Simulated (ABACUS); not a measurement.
## VS$_{2}$: 7 runs along one coordinate

System: VS$_{2}$ (P-3m1, 3 atoms in the cell).
Method: Kohn-Sham DFT of a periodic cell, PBE, PseudoDojo NC SR 0.4.1 PBE standard, spin-polarised (ABACUS 3.10.1).

The 7 runs differ only in the geometry, by an even scaling of the cell at fixed fractional positions. The structure derives from a Materials Project entry.

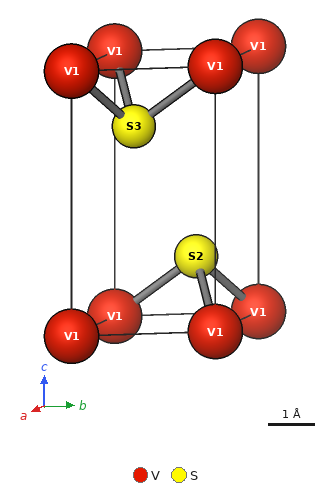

Figure 1. The structure of run 4 (ball-and-stick view of the cell of the calculation, seen slightly off an axis; atoms are numbered from 1 in the order of the input).

**Input file of run 4**
```
INPUT_PARAMETERS
suffix              VS2
calculation         scf
basis_type          pw
pseudo_dir          ./
symmetry            1
dft_functional      pbe
ecutwfc             84
pseudo_rcut         10
nspin               2
nbands              18
ks_solver           dav
smearing_method     fd
smearing_sigma      0.00367493
scf_thr             1e-08
scf_nmax            100
mixing_type         broyden
mixing_beta         0.4
cal_force           1
cal_stress          1
kpar                4
```

**File STRU of run 4**
```
ATOMIC_SPECIES
V 50.9415 V.upf
S 32.0600 S.upf

LATTICE_CONSTANT
1.8897261246

LATTICE_VECTORS
3.2696652275 0.0000000000 0.0000000000
-1.6348326138 2.8316131489 0.0000000000
0.0000000000 0.0000000000 5.9330717700

ATOMIC_POSITIONS
Direct

V
0.0
1
0.0000000000 0.0000000000 0.0000000000 1 1 1 mag 2

S
0.0
2
0.3333333333 0.6666666667 0.2393766700 1 1 1 mag 0
0.6666666667 0.3333333333 0.7606233300 1 1 1 mag 0
```

**File KPT of run 4**
```
K_POINTS
0
Gamma
9 9 5 0 0 0
```

Command:
```bash
OMP_NUM_THREADS=1 mpirun -np 4 abacus > log
```

Run 3 differs from it as follows:
```diff
-3.2696652275 0.0000000000 0.0000000000
--1.6348326138 2.8316131489 0.0000000000
-0.0000000000 0.0000000000 5.9330717700
+3.2477205044 0.0000000000 0.0000000000
+-1.6238602522 2.8126084612 0.0000000000
+0.0000000000 0.0000000000 5.8932512966
```

**Results, with one run withheld**

```csv
run,volume per atom (Å³),"free energy per atom, from the lowest run given (meV)",pressure (GPa)
1,17.212,18.73,6.20
2,17.578,7.35,3.77
3,17.944,?,?
4,18.310,0.00,−0.43
5,18.677,3.02,−2.19
6,19.043,9.78,−3.70
7,19.409,19.75,−5.02
```

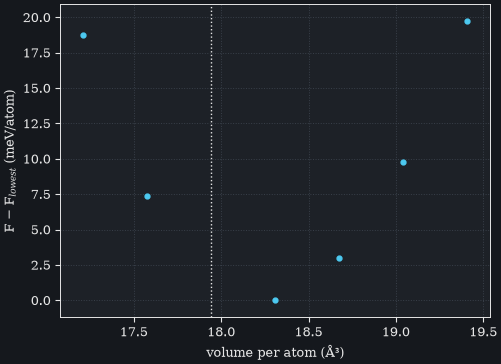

Figure 2. Free energy per atom of the runs given; the dotted line marks run 3.

Estimate the energy of run 3 from the others.

A cubic polynomial in V^(−2/3) (the Birch–Murnaghan form), fitted to the 6 runs given, misses them by at most 0.04 meV per atom. With x = V^(−2/3) − 0.14377 Å⁻², it reads F = 0.14343 − 698.64 x + 5.7651e+05 x² + 2.1781e+06 x³ (meV per atom). At run 3 it gives 1.29 meV per atom, and the run itself gives 1.27. The slope of the fit gives a pressure −dF/dV of 1.55 GPa there, and the run prints 1.56 GPa. The fit has its minimum at 18.229 Å³ per atom, where V d²F/dV² gives 94.5 GPa. Cell shape and fractional positions are held, so this is the stiffness under even scaling; the relaxed bulk modulus wasn't computed and can be far lower in a crystal of layers, chains or molecules like this one.

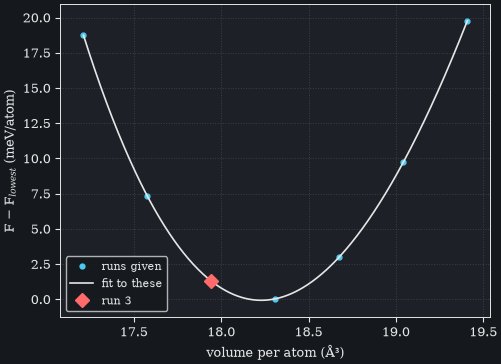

Figure 3. The fit and the withheld run.

**Some lines of the output (run 3)**
```
[...]
 E_Fermi        0.6303988338         8.5770161527
 E_Fermi        0.6330507354         8.6130971250
 E_Fermi        0.6350926118         8.6408782785
 E_Fermi        0.6351596502         8.6417903824
 E_Fermi        0.6351872977         8.6421665465
 E_Fermi        0.6352770567         8.6433877795
 E_Fermi        0.6352990405         8.6436868845
 E_Fermi        0.6353198368         8.6439698329
 E_KS(sigma->0) -191.9540495670      -2611.6688282852
 E_Fermi        0.6353212301         8.6439887896
 final etot is -2611.6739567 eV
 EFERMI = 8.6439887896 eV
 TOTAL-PRESSURE: 15.625812 KBAR
 !FINAL_ETOT_IS -2611.6739567162785534 eV
```

Timing: 7 timed runs behind this (PBE equation of state; inputs of 3 atoms) took 44 to 65 s of wall time each (median 49 s), on 4 MPI ranks of Intel Xeon Platinum 8488C (Sapphire Rapids). The hosts were shared with other jobs.
